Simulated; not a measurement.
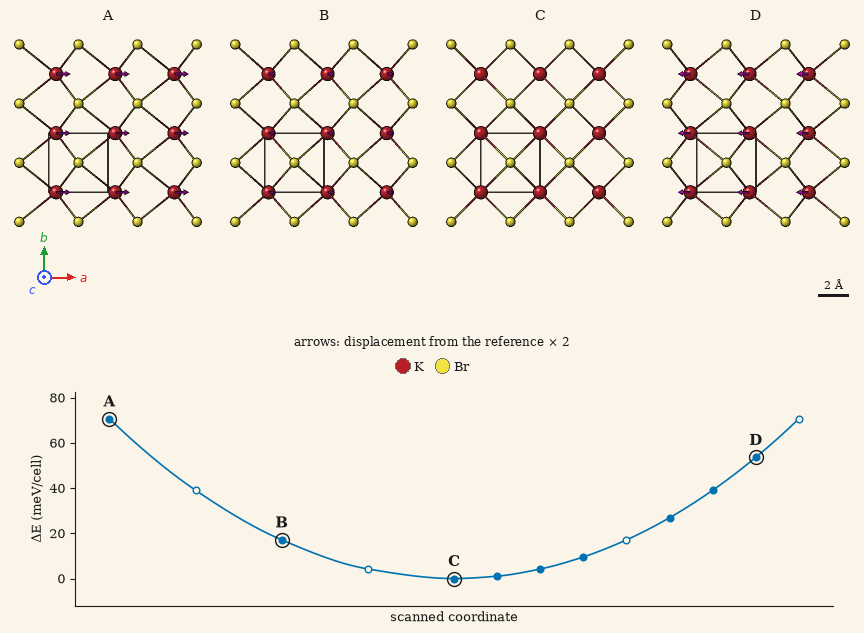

A scan of a crystal of KBr (Pm-3m) along one coordinate. Hollow markers are points alike by symmetry, not computed again. A ball-and-stick model of the cell of the calculation, repeated 2 × 2 × 2 with one cell outlined, seen along the c axis. Purple arrows: displacements from the reference.

Method: DFT PBE, scalar-relativistic, plane waves, PAW. Set-up: plane-wave cutoff 420 eV; k-point mesh 6 × 6 × 6; occupations gaussian; smearing width 0.05 eV; no spin polarisation. Energies (free energies at the smearing named) are counted from the cell as listed in its source, which wasn't relaxed.

> What is being scanned?

The whole K sublattice is shifted rigidly, towards the nearest copy of atom 1 (K) at 4.043 Å, all else fixed. In the frames the displacement is −0.50 Å (A), −0.25 Å (B), 0.00 Å (C), 0.4375 Å (D). Of the computed points the lowest is at the displacement 0.00 Å, 0.0 meV/cell. The curvature at zero is about 0.54 eV/Å² per cell. The well is symmetric. At the highest point the shortest interatomic distance is 3.24 Å, against 3.50 Å in the reference. The distortion takes the space group from Pm-3m to P4mm.

Cost: 9 of the runs behind this (PBE single point; inputs of 2 atoms) took 0.57 to 1.8 s of wall time each (median 1.3 s), on one thread (processor not recorded). Launch command: `dft run input.yaml --threads 1 --pin off --max-ram 1228MiB --backend cpu --events-out ev --progress --plain --runs-dir out`. The program was a development build.
